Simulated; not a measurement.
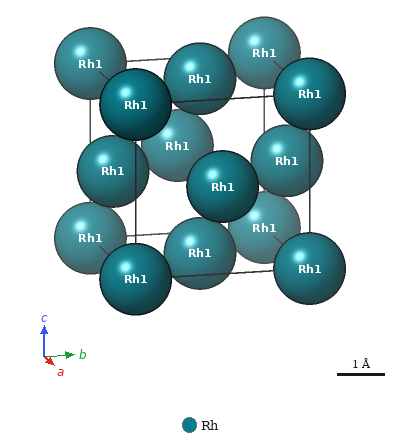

**Figure 1.** The structure as given in the input (spheres-only view of the cell 4 times as large as that of the calculation, set on its symmetry axes, seen slightly off an axis; atoms are numbered from 1 in the order of the input). An atom can appear more than once, as a periodic image.

## Single-point calculation, with input and output: Rh

Rh (Fm-3m, 1 atom in the cell), computed with DFT r2SCAN, scalar-relativistic, plane waves, PAW, no spin polarisation.

The structure derives from an entry of the Crystallography Open Database. Figures and captions count atoms from 1; the log counts them from 0 in places.

Input file
```yaml
crystal:
  lattice:
    - [0.0, 1.9149890286, 1.9149890286]
    - [1.9149890286, 0.0, 1.9149890286]
    - [1.9149890286, 1.9149890286, 0.0]
  atoms:
    - { symbol: Rh, position: [0.0, 0.0, 0.0] }
basis:
  ecutwfc: 500
kpoints:
  mp_grid: { grid: [18, 18, 18] }
  band_path:
    path:
      - [[0.0, 0.0, 0.0], [0.5, 0.0, 0.5], [0.625, 0.25, 0.625]]
      - [[0.375, 0.375, 0.75], [0.0, 0.0, 0.0], [0.5, 0.5, 0.5], [0.5, 0.25, 0.75], [0.5, 0.0, 0.5]]
    npoints: 14
hamiltonian:
  xc: r2scan
scf:
  occupations: { method: gaussian, width: 0.1 }
  n_extra_bands: 6
output:
  forces: true
  stress: true
  eigenvalues: true
  populations: true
  dos: { projected: true, de: 0.02, nscf_kmesh: { grid: [27, 27, 27] } }
  bader: true
  write_density: true
  write_potential: true
  elf: true
  volumetric_format: npy
```

Run as:
```bash
dft run input.yaml --threads 1 --pin off --max-ram 2560MiB --backend cpu --events-out ev --progress --plain --runs-dir out
```

The program's output
```
scf.n_extra_bands = 6 over 9 filled bands (N_el = 17.0): the run solves 15 bands
Engine: dft, aarch64-unknown-linux-gnu
Pseudopotentials: kind: paw
Pseudopotential: Rh, paw, valence charge 17, recommended cutoff 500 eV (meta_gga), Rh.paw
Functional definition: r2SCAN
  parameter k0 = 0.174
  parameter k1 = 0.065
  parameter a1 = 4.9479
  exchange = r2scan_x(k0 = k0, k1 = k1, a1 = a1)
  correlation = r2scan_c
Crystal: 1 atoms, lattice volume = 14.045 Å³
Basis set: ecut = 500 eV, 339 PW (Γ), exchange–correlation on 80×80×80 points (64 copies of the dense FFT grid, shifted against one another)
Bands: 15, of which v1, the nominal top of the filled ones, is band 9 counted from 1 (8 counted from 0)
Symmetry: 48 space group operations
Space group: Fm-3m (ITA 225), of the structure as read, at distance tolerance 2.4e-5 Å
k-points: 195 of 5832
Non-local potential: Rh, projectors of the file, l = 0: 3, l = 1: 2, l = 2: 2, l = 3: 1
PAW form: soft (Blöchl's): semilocal exchange-correlation on the pseudo side does not see the compensation charge
PAW frozen core: Rh, regenerated for the run's functional (the file was generated under x = pbe(κ = 0.804, μ = 0.2195149727645171), c = pbe(β = 0.06672455060314922))
PAW one-centre angular grid: Rh, 590 points (default); XC on 160 Gauss nodes
Initial density: superposition of atomic densities (neutral atoms: chi_scale 0, normalization atom), corrected by the library's trained network
Initial wavefunctions: pseudopotential atomic-orbital guess
Functional: x = r2scan, c = r2scan; τ floored in thin density (d = 2e-4 eV/Å³)
SCF iter   1: F=—  HF=-6415.258432 eV  |F-HF|=—  |Δ(HF+E_count)|=         —  Δρ=1.01e-2  dr2=3.81e-3  dr2_τ=9.18e-3  ethr=1.77e-3  ⟨swp⟩=5.7  Hψ=16253  notcnv=0  defer=58
preconditioner: auto → none  [metal: Δε(μ)=0.017 eV  Ē_g=18.654 eV  σ=0.100 eV  W_gap=0.09  n_scr=0 (ndim 8)  ℏωp=29.7 eV  f_vac=0.000  D(μ)=1.42/eV (n_scr^D=14)]
SCF iter   2: F=—  HF=-6415.268778 eV  |F-HF|=—  |Δ(HF+E_count)|=   1.03e-2  Δρ=5.45e-3  dr2=1.16e-3  dr2_τ=1.93e-4  ethr=2.24e-5  ⟨swp⟩=2.1  Hψ=6346  notcnv=0  defer=268
SCF iter   3: F=—  HF=-6415.269151 eV  |F-HF|=—  |Δ(HF+E_count)|=   3.73e-4  Δρ=4.79e-4  dr2=1.25e-5  dr2_τ=8.45e-6  ethr=6.81e-6  ⟨swp⟩=2.6  Hψ=4475  notcnv=0  defer=268
SCF iter   4: F=—  HF=-6415.269168 eV  |F-HF|=—  |Δ(HF+E_count)|=   1.74e-5  Δρ=1.02e-4  dr2=7.38e-7  dr2_τ=1.00e-7  ethr=7.35e-8  ⟨swp⟩=2.2  Hψ=3770  notcnv=0  defer=268
SCF iter   5: F=—  HF=-6415.269170 eV  |F-HF|=—  |Δ(HF+E_count)|=   1.70e-6  Δρ=4.70e-5  dr2=2.28e-7  dr2_τ=2.01e-8  ethr=4.34e-9  ⟨swp⟩=2.0  Hψ=3594  notcnv=0  defer=268
SCF iter   6: F=-6415.269170 eV  HF=-6415.269170 eV  |F-HF|=1.88e-8  |Δ(HF+E_count)|=   2.57e-8  Δρ=1.06e-5  dr2=8.81e-9  dr2_τ=8.62e-10  ethr=5.88e-10  ⟨swp⟩=11.8  Hψ=18091  notcnv=0
SCF 1 converged in 6 iterations: F = -6415.269170 eV  dr2 = 8.81e-9
  greatest PAW one-centre occupation: 1.000 electrons in one spin orbital (limit 2), on the Rh atom at site 0 (counted from 0), in its partial waves of l = 0
```

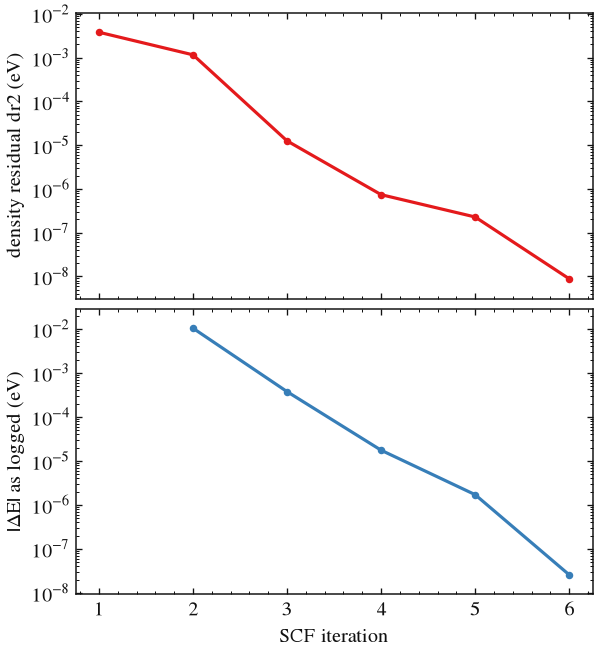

**Figure 2.** Convergence of the self-consistent field: density residual dr2 and size of the energy change against the SCF iteration. The residual falls at every step.

```
NSCF: frozen V_eff on 86 k-points
NSCF: frozen V_eff on 560 k-points
SCF converged after 6 iterations
Free energy (F): -6415.269170 eV
Harris-Foulkes:  -6415.269170 eV  (|F-HF|=1.88e-8)
Internal energy: -6415.262068 eV  (E = F + TS)
E sigma→0 (E₀):  -6415.265619 eV
Entropy (-TS):   -0.007101 eV (-7.101 meV/atom)
Fermi energy:    21.601602 eV
--- Per-component energies (eV) ---
  E_band       = -111.462363
  E_kinetic    = 572.374570
  E_local      = -1590.066264  (includes V_loc(G=0)·N_el)
  E_nonlocal   = 355.328088
  E_hartree    = 559.003374
  E_xc         = -216.511775
  E_vxc        = -313.684054  (∫ρ·V_xc dr)
  E_paw        = -3604.158939  (= ΣΔE_a)
  E_vpaw       = -274.653009  (= ΣTr[D̂ρ^β])
  E_aug_tail   = 0.000661  (compensation charges beyond the density's cutoff)
  E_vtau       = 21.228969  (kinetic-family band-sum trace: ∫τ·v_τ [+ j·A + Jᵃ·Aᵃ] dr)
  E_ewald      = -2490.861824
  E_core_change = -0.369959  (= ΣΔE_core)
  E_smearing   = -0.007101  (= −TS)
  E_closure    = 0.000000  (closes the sum)
  Σ components = -6415.269170   (vs F -6415.269170, Δ=0.00e0)
--- Forces (eV/Å), atoms counted from 1 ---
  atom   1  Rh    -0.00000000     0.00000000     0.00000000
  max |Σ_I F_I| component: 1.23e-31 eV/Å
--- Stress (GPa, compression-positive) ---
       -6.284043       0.000000       0.000000
       -0.000000      -6.284043       0.000000
        0.000000       0.000000      -6.284043
  P = ⅓ Tr σ = -6.2840 GPa (-62.840 kbar)
--- Band table (eV; the first three rows and the last of 195) ---
  k-point 0: bands = ["-59.4822", "-26.1477", "-26.1477", "-26.1477", "13.6095", "18.5314", "18.5314", "18.5314", "20.5519", "20.5519", "38.0963", "43.6178", "43.6178", "43.6178", "49.8303"]
  k-point 1: bands = ["-59.4789", "-26.1701", "-26.1507", "-26.1507", "13.7369", "18.4759", "18.5808", "18.5808", "20.5250", "20.5250", "38.2738", "42.9508", "43.7976", "43.7976", "50.5486"]
  k-point 2: bands = ["-59.4692", "-26.2344", "-26.1594", "-26.1594", "14.1022", "18.3374", "18.7092", "18.7092", "20.4684", "20.4684", "38.7458", "41.5237", "44.3201", "44.3201", "50.9523"]
  k-point 194: bands = ["-59.3331", "-26.6578", "-26.5859", "-26.4195", "16.5182", "17.3548", "18.2846", "20.4326", "22.6047", "30.7535", "32.2987", "33.2810", "34.6741", "47.2524", "48.5790"]
--- Löwdin populations: 1 site ---
  site symbol       q [e]
     0     Rh     16.9027
  spilling = 0.005721 (of n_electrons = 17.000000)
--- Bader charges: 1 site ---
  site symbol  charge [e]  shift [e]
     0     Rh      0.0000     0.0000
  estimated error of the sums over rays = 6.3e-7 e
```

File bader_charges.tsv
```
# site	symbol	x_ang	y_ang	z_ang	partial_charge_e	electrons	volume_ang3	relative_density_drop	shared_charge_e	partial_wave_shift_e
# quadrature_error_electrons = 6.3e-7
0	Rh	0.0000	0.0000	0.0000	0.00000	45.00000	14.05	-	0.00000	0.00000
```

File populations.tsv
```
# site	symbol	l	j	q
# orbitals = lowdin
# n_electrons = 17.000000
# spilling = 0.005721
0	Rh	0_4S	-	1.988587
0	Rh	0_5S	-	0.768719
0	Rh	1_4P	-	5.994389
0	Rh	2_4D	-	8.151046
```

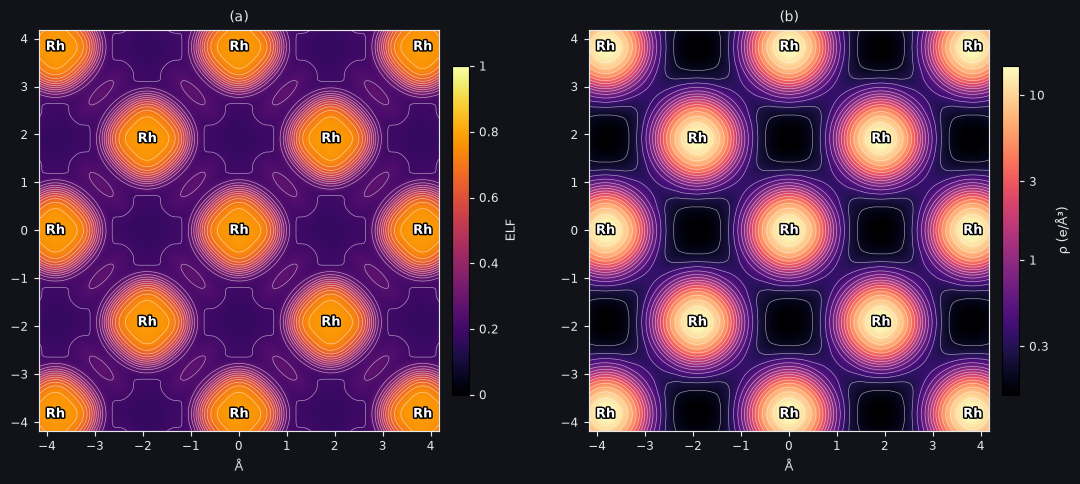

**Figure 3.** (a) electron localisation function; (b) valence pseudo-density on the (100) plane of the conventional cell. The section cuts through Rh sites. Rh–Rh (2.71 Å): the density is about 0.34 e/Å³ at the midpoint; the ELF is about 0.25 at the midpoint; no localised pair between them. Away from the nuclei the density in this plane falls to 0.15 e/Å³ at its lowest. The strong features right at Rh lie inside the PAW spheres (semicore, d or f shells) and say nothing about bonding. The plotted fields are those of the smooth pseudo-waves, so they aren't physical inside the PAW spheres.

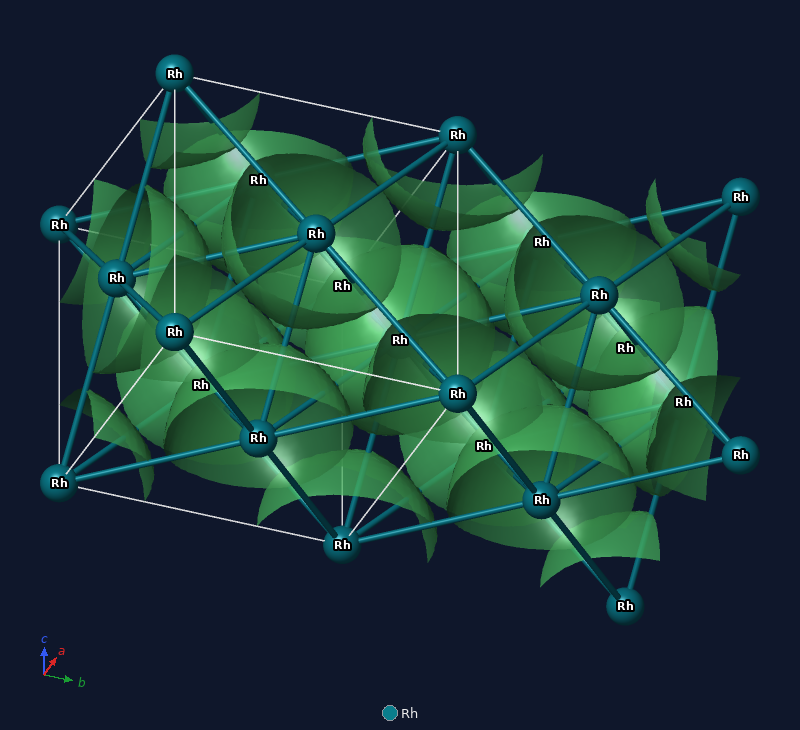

**Figure 4.** Isosurface of the valence electron density at 0.4 e/Å³ (green), seen at an oblique angle. Sticks mark near contacts. The outline is the cell set on symmetry axes. At this value the density breaks into separate islands; it holds about 90 % of the electrons treated as valence (semicore included). It is pinched off along the Rh–Rh (2.71 Å) contacts. On the grid the lowest density along these lines, outside the cores, is 0.34 e/Å³ (Rh–Rh, 2.71 Å).

Key numbers

| quantity | value |
| --- | --- |
| outcome | converged |
| space group (tolerance 0.01 Å) | Fm-3m (225) |
| electrons treated | 17 |
| free energy | −6415.2692 eV |
| Fermi energy | 21.602 eV |
| gap on the k-point mesh | none (metallic) |
| pressure | −6.28 GPa |
| largest force (length of the vector) | under 0.001 eV/Å |
| hardware | 1 thread of Arm Neoverse V1, 24 GiB of memory available, shared host |
| wall time | 19 s |
| peak memory | 0.35 GiB |

Notes

The cell is under a tension of 6.3 GPa at this level, so it is not at its volume of zero pressure.
